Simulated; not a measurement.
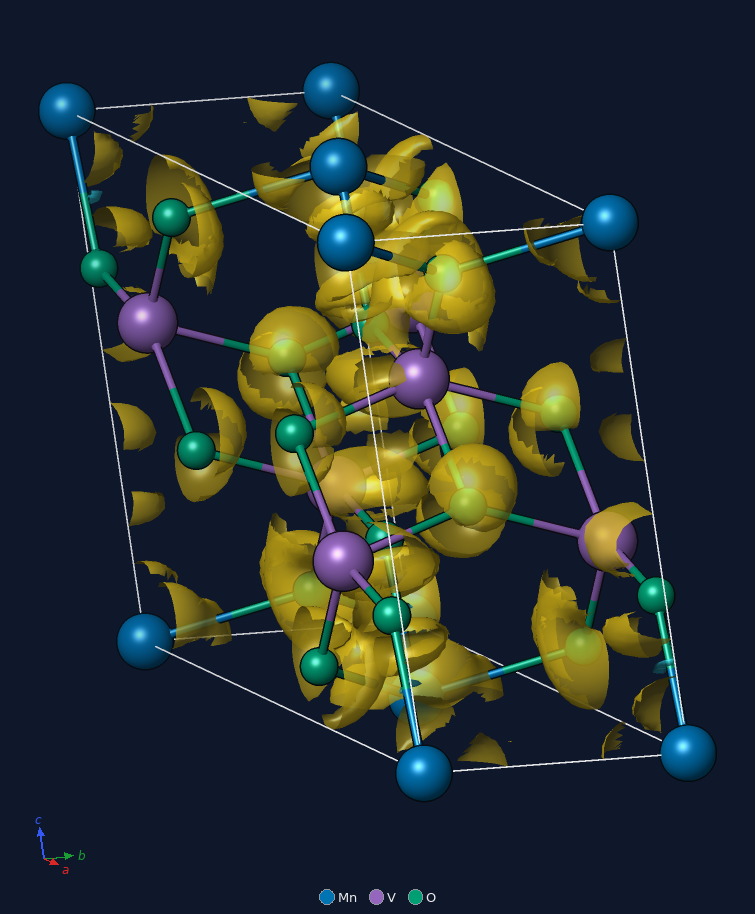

*MnV₂O₆. Where the hole sits when 0.5 electron is taken from the 9-atom cell of the calculation (uniform compensating background, atoms fixed); the change of density for each carrier, counted positive where the carrier is: yellow surfaces at +0.015 and cyan ones at −0.015 1/Å³, in the conventional cell seen slightly off an axis (the regions close to the nuclei are left out). Cores are masked to 0.9 Å (Mn), 0.9 Å (V) and 0.6 Å (O).*

Space group C2/m; not relaxed (largest force 0.5 eV/Å); spin-polarised.

The calculation used an electronic-structure code, DFT r2SCAN, scalar-relativistic, plane waves, PAW.

In a PAW calculation such maps are meaningful between the atoms, not at the nuclei.

> Describe the change of density.

Summed over atomic cells sized by the Bader volumes, the hole divides as O about 65 %, Mn about 25 % and V about 15 %; the most favoured element is Mn, which fills 10 % of the volume.
Over the whole cell, outside the cores, it is densest at the edge of the masked core of O.
The counter-flow of charge adds up to under 0.1 e for each carrier.
These are shares of the net change, screening included; the states that take the carrier can be more concentrated.
The cell's moment goes from 5.00 to 4.50 μB.

Run times: two timed runs behind this (inputs of 9 atoms) took 2.7 min of wall time each, on 2 threads of Arm Neoverse V1. Launch command: `dft run input.yaml --threads 2 --pin off --max-ram 4096MiB --backend cpu --events-out ev --progress --plain --runs-dir out`. The hosts were shared with other jobs. The program was a development build.
